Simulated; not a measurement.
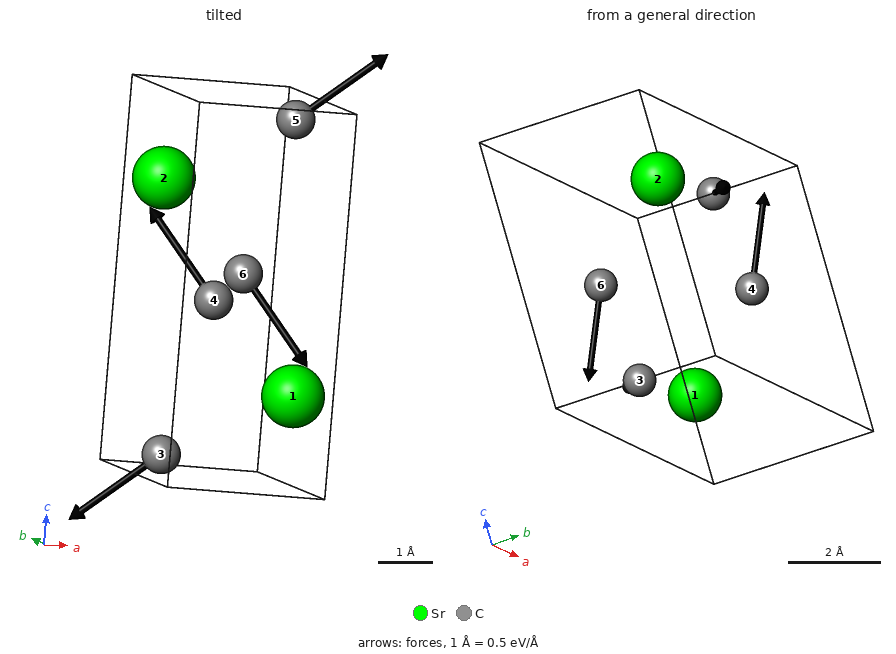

Drawn in the spheres-only manner and seen slightly off an axis and from a general direction. The simulation cell is outlined; an atom on or near a face, edge or corner is repeated at each equivalent position. The arrows are the computed forces on the atoms.

System: SrC₂. Method used: DFT HSE06, scalar-relativistic, plane waves, PAW. It ran with E_cut = 420 eV, the zone sampled with 4×4×2 points, Gaussian smearing of 0.02 eV, no spin polarisation.

Do the forces show a relaxed structure?

No. The atoms still feel forces of up to about 0.9 eV/Å, far above a usual threshold of 0.01 to 0.03 eV/Å.

Which atom is furthest from force balance?

All C atoms, about 0.9 eV/Å.

It goes back to a structure as deposited in the Crystallography Open Database. Earlier steps of the study may have refined or changed the cell and positions. It was run through an electronic-structure code as a DFT input.

The HSE06 single point behind this (6 atoms in its input) needed 43 s on 2 threads of Arm Neoverse N1, with a peak memory of 1.2 GiB. The host was shared, so the time is rough. The program was a development build.
